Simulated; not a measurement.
# GeSi: 5 runs along one coordinate

System: GeSi (P6₃mc, 4 atoms in the cell).
Method: DFT PBEsol, scalar-relativistic, plane waves, PAW, no spin polarisation.

The 5 runs differ only in the geometry, by a shift of atoms along one path in a fixed cell. The shift s is measured from run 3: Si2 moves along the Cartesian direction (0.00, 0.00, −1.00), and Si1 with it in fixed proportion. The structure derives from a Materials Project entry.

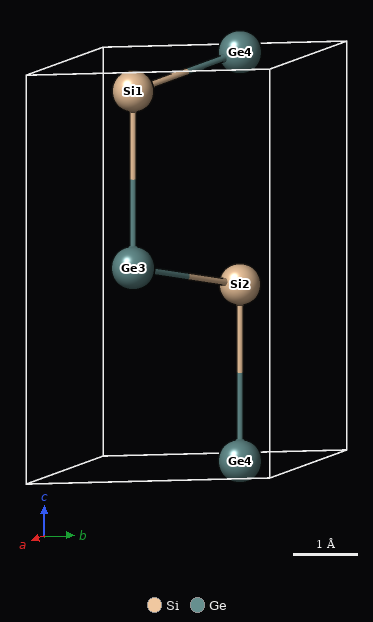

Figure 1. The structure of run 3 (ball-and-stick view of the cell of the calculation, seen slightly off an axis; atoms are numbered from 1 in the order of the input). An atom can appear more than once, as a periodic image.

## Input of run 3
```yaml
crystal:
  lattice:
    - [3.9044512986, 0.0, 0.0]
    - [-1.9522256493, 3.3813540124, 0.0]
    - [0.0, 0.0, 6.450783]
  atoms:
    - { symbol: Si, position: [0.6666666667, 0.3333333333, 0.9327394779] }
    - { symbol: Si, position: [0.3333333333, 0.6666666667, 0.4327394779] }
    - { symbol: Ge, position: [0.6666666667, 0.3333333333, 0.500392] }
    - { symbol: Ge, position: [0.3333333333, 0.6666666667, 0.000392] }
basis:
  ecutwfc: 420
kpoints:
  mp_grid: { grid: [12, 12, 6] }
hamiltonian:
  xc: pbesol
scf:
  occupations: { method: gaussian, width: 0.03 }
output:
  forces: true
  stress: true
  eigenvalues: true
```

Command:
```bash
dft run input.yaml --threads 1 --pin off --max-ram 2560MiB --backend cpu --events-out ev --progress --plain --runs-dir out
```

Lattice vectors (Å) and fractional positions of run 3:
```
   3.904451    0.000000    0.000000
  -1.952226    3.381354    0.000000
   0.000000    0.000000    6.450783
Si  0.666667  0.333333  0.932739
Si  0.333333  0.666667  0.432739
Ge  0.666667  0.333333  0.500392
Ge  0.333333  0.666667  0.000392
```

Run 4 differs from it as follows:
```diff
-    - { symbol: Si, position: [0.6666666667, 0.3333333333, 0.9327394779] }
-    - { symbol: Si, position: [0.3333333333, 0.6666666667, 0.4327394779] }
+    - { symbol: Si, position: [0.6666666667, 0.3333333333, 0.9133619852] }
+    - { symbol: Si, position: [0.3333333333, 0.6666666667, 0.4133619852] }
```

## Results, with one run withheld

| run | shift s of Si2 (Å) | free energy per atom, from the lowest run given (meV) | pressure (GPa) | force along the path (eV/Å) |
| --- | --- | --- | --- | --- |
| 1 | −0.1250 | 163.94 | 3.47 | 3.811 |
| 2 | −0.0625 | 101.45 | 2.99 | 4.152 |
| 3 | 0.0000 | 36.03 | 2.48 | 4.184 |
| 4 | 0.1250 | ? | ? | ? |
| 5 | 0.6250 | 0.00 | 1.98 | −8.095 |

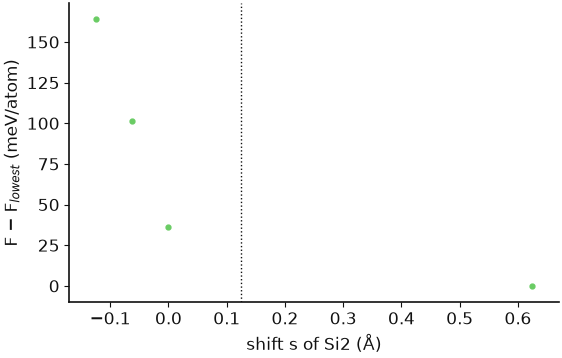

Figure 2. Free energy per atom of the runs given; the dotted line marks run 4.

Estimate the energy of run 4 from the others.

A quadratic polynomial in the coordinate, fitted to the 4 runs given, misses them by at most 4.29 meV per atom. With x = s − 0.1094, it reads F = −40.434 − 580.69 x + 1278.2 x² (meV per atom). At run 4 it gives −49.18 meV per atom, and the run itself gives −89.53. The slope of the fit gives a force −dF/ds of 2.163 eV/Å along the path (summed over the atoms that move), and the printed forces give 3.733 eV/Å. The fit has its minimum at s = 0.3366 Å. The fit misses that run by 40.35 meV per atom.

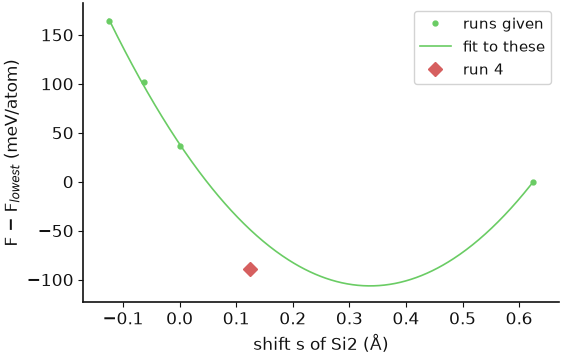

Figure 3. The fit and the withheld run.

## Output, shortened to warnings, some set-up lines, iterations and results (run 4)
```
Basis set: ecut = 420 eV, 1689 PW (Γ), exchange–correlation on 54×54×90 points (8 copies of the dense FFT grid, shifted against one another)
Symmetry: 12 space group operations
k-points: 76 of 864 (time reversal used)
Initial density: superposition of atomic densities (neutral atoms: chi_scale 0, normalization atom), corrected by the library's trained network
[...]
SCF iter   1: F=—  HF=-9749.306463 eV  |F-HF|=—  |Δ(HF+E_count)|=         —  Δρ=2.60e-3  dr2=7.13e-3  ethr=1.77e-3  ⟨swp⟩=6.2  Hψ=8224  notcnv=0
SCF iter   2: F=—  HF=-9749.303514 eV  |F-HF|=—  |Δ(HF+E_count)|=   2.95e-3  Δρ=1.60e-3  dr2=2.66e-3  ethr=1.98e-5  ⟨swp⟩=2.2  Hψ=3308  notcnv=0
SCF iter   3: F=—  HF=-9749.303231 eV  |F-HF|=—  |Δ(HF+E_count)|=   2.83e-4  Δρ=7.63e-4  dr2=2.14e-4  ethr=7.40e-6  ⟨swp⟩=2.0  Hψ=3068  notcnv=0
SCF iter   4: F=—  HF=-9749.302949 eV  |F-HF|=—  |Δ(HF+E_count)|=   2.82e-4  Δρ=3.20e-4  dr2=6.45e-5  ethr=5.94e-7  ⟨swp⟩=2.4  Hψ=2778  notcnv=0
SCF iter   5: F=—  HF=-9749.302933 eV  |F-HF|=—  |Δ(HF+E_count)|=   1.56e-5  Δρ=1.21e-4  dr2=1.02e-5  ethr=1.79e-7  ⟨swp⟩=2.0  Hψ=2979  notcnv=0
SCF iter   6: F=—  HF=-9749.302931 eV  |F-HF|=—  |Δ(HF+E_count)|=   2.05e-6  Δρ=3.84e-5  dr2=1.05e-6  ethr=2.84e-8  ⟨swp⟩=2.0  Hψ=3035  notcnv=0
SCF iter   7: F=-9749.302931 eV  HF=-9749.302931 eV  |F-HF|=4.48e-8  |Δ(HF+E_count)|=   3.21e-7  Δρ=1.05e-5  dr2=5.21e-8  ethr=2.78e-10  ⟨swp⟩=3.1  Hψ=6965  notcnv=0
SCF 1 converged in 7 iterations: F = -9749.302931 eV  dr2 = 5.21e-8
SCF converged after 7 iterations
Free energy (F): -9749.302931 eV
Harris-Foulkes:  -9749.302931 eV  (|F-HF|=4.48e-8)
Internal energy: -9749.302827 eV  (E = F + TS)
E sigma→0 (E₀):  -9749.302879 eV
Entropy (-TS):   -0.000105 eV (-0.026 meV/atom)
Fermi energy:    7.772531 eV
--- Per-component energies (eV) ---
  E_band       = -309.074640
  E_kinetic    = 304.046722
  E_local      = -5314.890869  (includes V_loc(G=0)·N_el)
  E_nonlocal   = 893.428268
  E_hartree    = 2332.446924
  E_xc         = -259.473937
  E_vxc        = -223.375154  (∫ρ·V_xc dr)
  E_paw        = -4956.855400  (= ΣΔE_a)
  E_vpaw       = -633.194368  (= ΣTr[D̂ρ^β])
  E_aug_tail   = 0.000640  (compensation charges beyond the density's cutoff)
  E_ewald      = -2749.904167
  E_core_change = 1.898994  (= ΣΔE_core)
  E_smearing   = -0.000105  (= −TS)
  E_closure    = 0.000000  (closes the sum)
  Σ components = -9749.302931   (vs F -9749.302931, Δ=0.00e0)
--- Forces (eV/Å), atoms counted from 1 ---
  atom   1  Si     0.00000000    -0.00000000    -1.86649150
  atom   2  Si    -0.00000000     0.00000000    -1.86649150
  atom   3  Ge     0.00000000    -0.00000000     1.86648319
  atom   4  Ge     0.00000000     0.00000000     1.86648319
  max |Σ_I F_I| component: 1.66e-5 eV/Å
--- Stress (GPa, compression-positive) ---
        4.840290       0.000000       0.000000
       -0.000000       4.840290      -0.000000
        0.000000       0.000000      -5.706556
  P = ⅓ Tr σ = 1.3247 GPa (13.247 kbar)
```

Timing: 5 timed runs behind this (PBEsol single point; inputs of 4 atoms) took 17 to 24 s of wall time each (median 22 s), on one thread of Intel Xeon at 2.5 GHz (Skylake/Cascade Lake). The hosts were shared, and the program was a development build.
